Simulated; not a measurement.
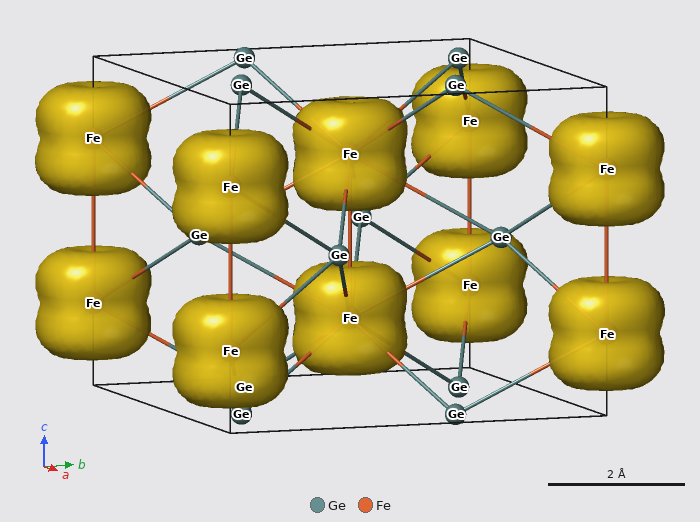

The picture shows: FeGe2. Isosurface of the spin density (up minus down) at +0.06 e/Å³ (yellow), seen at an oblique angle. Sticks mark near contacts.

Space group I4/mcm (the run itself found I422); a cell that goes back to a database of computed crystals (as listed there, or changed since), not necessarily the ambient phase; computed pressure about −5 GPa in this cell; the program warned that a starting moment wasn't kept; spin-polarised.

All numbers below come from Kohn-Sham DFT of a periodic cell, PBEsol, built-in PAW.

In a PAW calculation such maps are meaningful between the atoms, not at the nuclei.

```
Ge Fe
1.0
     5.91911    0.00000    0.00000
     0.00000    5.91911    0.00000
     0.00000    0.00000    4.90281
Ge Fe
8 4
Direct
  0.34511 0.84511 0.00000
  0.84511 0.34511 0.50000
  0.34511 0.15489 0.50000
  0.84511 0.65489 0.00000
  0.15489 0.34511 0.00000
  0.65489 0.84511 0.50000
  0.65489 0.15489 0.00000
  0.15489 0.65489 0.50000
  0.00000 0.00000 0.25000
  0.50000 0.50000 0.75000
  0.00000 0.00000 0.75000
  0.50000 0.50000 0.25000
```

**Describe the spin distribution.**

The largest spin moments sit on Fe: +1.3 μB (×4) in one cell of 12 atoms: parallel main moments (a ferromagnetic arrangement) in this solution. The cell of the calculation (6 atoms) carries 2.4 μB of net spin moment.

The PBEsol single point behind this (6 atoms in its input) took 53 s of wall time on 2 threads of Arm Neoverse V2, with a peak memory of 0.58 GiB. Launch command: `dft run input.yaml --threads 2 --pin off --max-ram 5632MiB --backend cpu --events-out ev --progress --plain --runs-dir out`. The host was shared, so the time is rough. The program was a development build.
